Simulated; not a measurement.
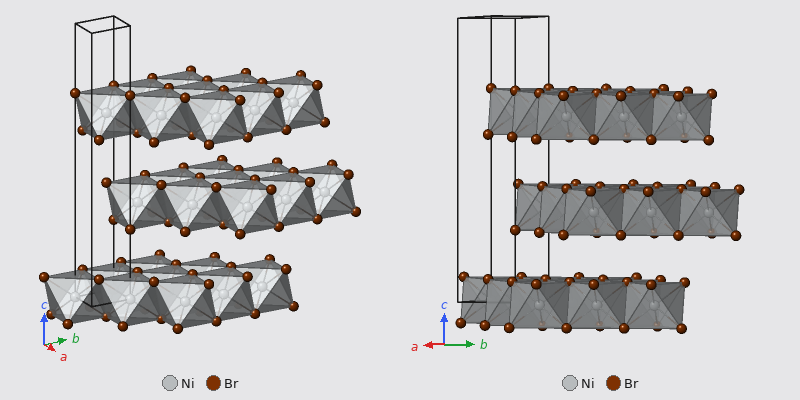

Polyhedra are drawn about Ni (bonds: Br–Ni below 2.9 Å); other atoms are plain spheres. Two views of the same piece.

System NiBr₂ (space group R-3m, No. 166); source of the atomic positions: the input geometry of an electronic-structure calculation (not necessarily at equilibrium).

Sharing among the drawn polyhedra:

```csv
site,polyhedron,corner-sharing neighbours,edge-sharing,face-sharing,bond (Å)
Ni,NiBr6 octahedron,0,6,0,2.58
```

They form layers of edge-sharing octahedra parallel to (001).

Cost: the calculation behind this (6 atoms in its input) needed 15 s of wall time on 2 threads (processor not recorded). The program was a development build.
